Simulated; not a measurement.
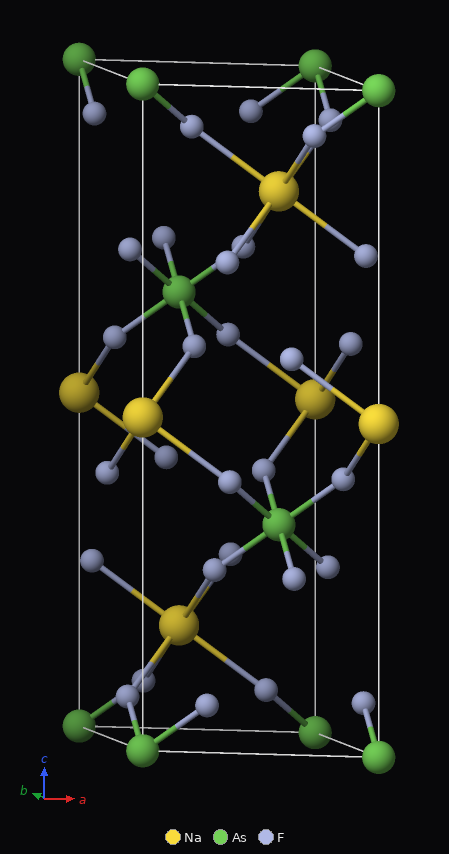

Shown here is a ball-and-stick view of the crystal, taken slightly off an axis. The box is the conventional unit cell; atoms on or close to its faces, edges and corners are drawn wherever they repeat.

NaAsF₆, space group R-3 (No. 148), a = 5.154 Å, b = 5.154 Å, c = 14.151 Å, α = 90.00°, β = 90.00°, γ = 120.00°. Its origin is a structure listed in the Materials Project. Earlier steps of the study, as a rule a relaxation of our own, may have changed the cell and positions, so they can lie some per cent off the listed ones. A calculation with the program used it as input.

This one geometry was computed with an electronic-structure code (DFT, plane waves, PAW) at five levels of theory: HSE06, PBE0, PBE with spin-orbit coupling, r2SCAN and PBE. It was relaxed beforehand with r2SCAN.

**Which level gives the highest pressure at this volume, and what does that say about its equilibrium volume?**

Highest: PBE with spin-orbit coupling (5.4 GPa) and PBE (5.4 GPa), which points to the largest equilibrium volume. Lowest, with the smallest volume: HSE06 (0.0 GPa), PBE0 (0.0 GPa) and r2SCAN (0.0 GPa). Levels within 0.5 GPa of each other can't be told apart.

**How does the band gap change with the level of theory?**

PBE with spin-orbit coupling: a gap of 5.81 eV, indirect; PBE: a gap of 5.81 eV, indirect; r2SCAN: a gap of 6.68 eV, indirect; HSE06: a gap of 8.29 eV, indirect; PBE0: a gap of 9.07 eV, indirect.

**Collect the results in a table.**

| level | cutoff (eV) | k-mesh of the run's cell | gap (eV) | pressure (GPa) |
| --- | --- | --- | --- | --- |
| HSE06 | 420 | 4×4×4 | 8.29 | 0.0 |
| PBE0 | 420 | 4×4×4 | 9.07 | 0.0 |
| PBE with spin-orbit coupling | 420 | 6×6×6 | 5.81 | 5.4 |
| r2SCAN | 500 | 6×6×6 | 6.68 | 0.0 |
| PBE | 420 | 6×6×6 | 5.81 | 5.4 |

Gaps are taken on the k-mesh, the band path or extra points of each run.

Time and hardware: 5 timed runs behind this (inputs of 8 atoms) took 5.6 s to 2.2 min of wall time each (median 37 s), on 4 threads of Arm Neoverse V1. For example: PBE band structure, 5.6 s; r2SCAN single point, 8.1 s; HSE06 single point, 1.7 min; PBE0 single point, 2.2 min. Launch command: `dft run input.yaml --threads 4 --pin off --max-ram 5529MiB --backend cpu --events-out ev --progress --plain --runs-dir out`. The times give a sense of scale, and aren't a controlled comparison. The hosts were shared with other jobs. The program was a development build.
